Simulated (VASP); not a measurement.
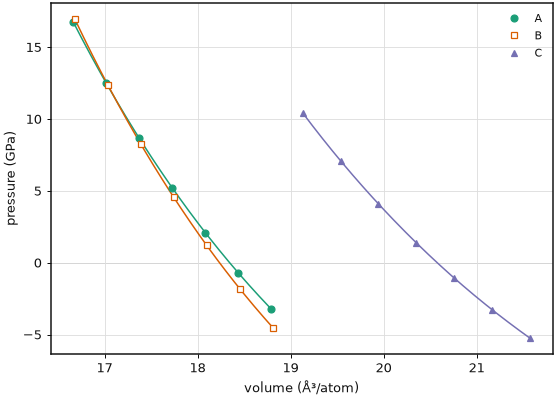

The figure shows the pressure against volume, with one curve for each compound, for MoS₂, TaS₂ and WS₂ (all in space group R3m (No. 160)). The labels are replaced by letters.

How it was computed, with VASP 6.6.1: plane-wave DFT, no spin polarisation; energies at scaled volumes of the given cell, shape and fractions fixed, counted from the fit's minimum, third-order Birch-Murnaghan fit. Level: PBE.

| setting | value |
| --- | --- |
| occupations | Fermi–Dirac |
| smearing width | 0.05 eV |
| potentials | VASP PAW PBE potentials, recommended |
| wave cutoff | 520 eV |

Q: Which letter stands for which compound?

A: A: MoS2; B: WS2; C: TaS2.

Limits of the calculation: the atomic fractions, and in a volume scan the shape, are frozen while scaling, which makes layered, chain and framework solids too stiff.

Cost: 24 timed runs behind this (inputs of 3 atoms) needed 2.3 to 28 min of wall time each (median 3.3 min), on one MPI rank of various AMD EPYC and Intel Xeon processors. The hosts were shared, so the times are rough.
